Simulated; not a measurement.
## Electronic structure of BN in real space

Input

```
crystal:
  lattice:
    - [4.3232, 0.0, 0.0]
    - [0.0, 4.3232, 0.0]
    - [0.0, 0.0, 2.6257]
  atoms:
    - { symbol: B, position: [0.1742811368, 0.8257188632, 0.5] }
    - { symbol: B, position: [0.3257188632, 0.3257188632, 0.0] }
    - { symbol: B, position: [0.6742811368, 0.6742811368, 0.0] }
    - { symbol: B, position: [0.8257188632, 0.1742811368, 0.5] }
    - { symbol: "N", position: [0.8126115048, 0.8126115048, 0.5] }
    - { symbol: "N", position: [0.3126115048, 0.6873884952, 0.0] }
    - { symbol: "N", position: [0.6873884952, 0.3126115048, 0.0] }
    - { symbol: "N", position: [0.1873884952, 0.1873884952, 0.5] }
basis:
  ecutwfc: 520.0
kpoints:
  mp_grid: { grid: [6, 6, 10] }
hamiltonian:
  xc: pbe
  pseudopotentials: { kind: paw, paw: { folder: soft_1 } }
scf:
  occupations: { method: gaussian, width: 0.05 }
output:
  forces: true
  stress: true
  eigenvalues: true
  write_density: true
  write_potential: true
  elf: true
  volumetric_format: npy
```

Run with:

```sh
dft run input.yaml --threads 2 --pin off --max-ram 4096MiB --backend cpu --events-out ev --progress --plain --runs-dir out
```

Below, planes, directions and counts refer to the conventional cell (a = 4.32 Å, b = 4.32 Å, c = 2.63 Å, α = 90.00°, β = 90.00°, γ = 90.00°).

Space group P4₂/mnm; a point of a scan over the structure, not its minimum; a cell that goes back to a database of computed crystals (as listed there, or changed since), not necessarily the ambient phase; not relaxed (largest force 0.6 eV/Å); computed pressure about 5 GPa in this cell; PAW files of the earlier set (soft_1).

Level of theory: DFT PBE, scalar-relativistic, plane waves, PAW.

The density is the valence pseudo-density of a PAW calculation; it isn't the true density close to the nuclei.

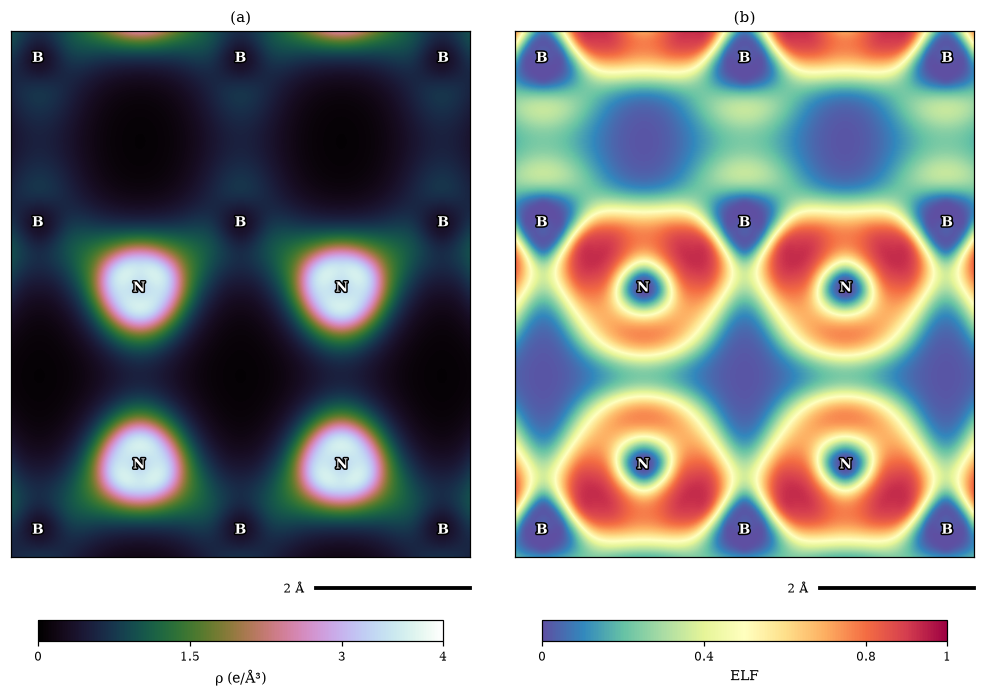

Figure 1. (a) valence electron density; (b) ELF on the (110) plane of the conventional cell.

**Describe what can be read from this map.**

Atoms in the plane: B and N. B–N (1.56 Å): the density is about 1.4 e/Å³ at the midpoint; the ELF peaks at about 0.95 between the atoms, as expected for a polar covalent bond. Between the atoms the lowest density in this plane is 0.06 e/Å³.

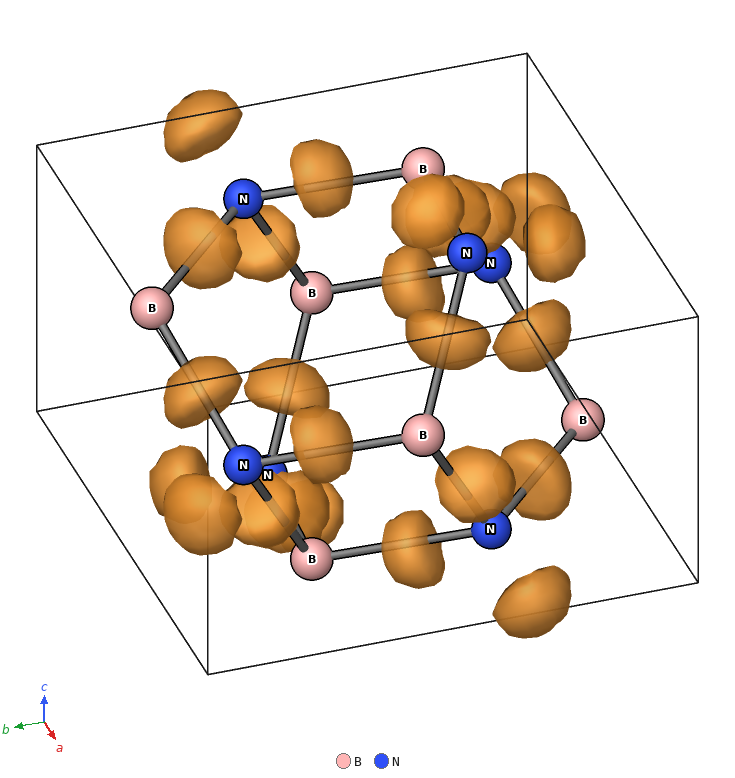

Figure 2. Isosurface of the ELF at 0.85 (orange), seen at an oblique angle. Only the valence region is drawn (cores and ρ < 0.01 e/Å³ removed). Sticks mark near contacts.

**Describe the localisation domains.**

At this value the surface marks out 16 regions between bonded B–N atoms (shared pairs), counted in one cell of 8 atoms. Regions shared between cells count once.

**Does the calculation give a band gap?**

It is gapped, with a Kohn–Sham gap of 4.7 eV on the k-point mesh, an upper bound to the gap of this method.

The PBE single point behind this (8 atoms in its input) took 7.7 s on 2 threads of Arm Neoverse N1, with a peak memory of 0.36 GiB. The host was shared, so the time is rough. The program was a development build.
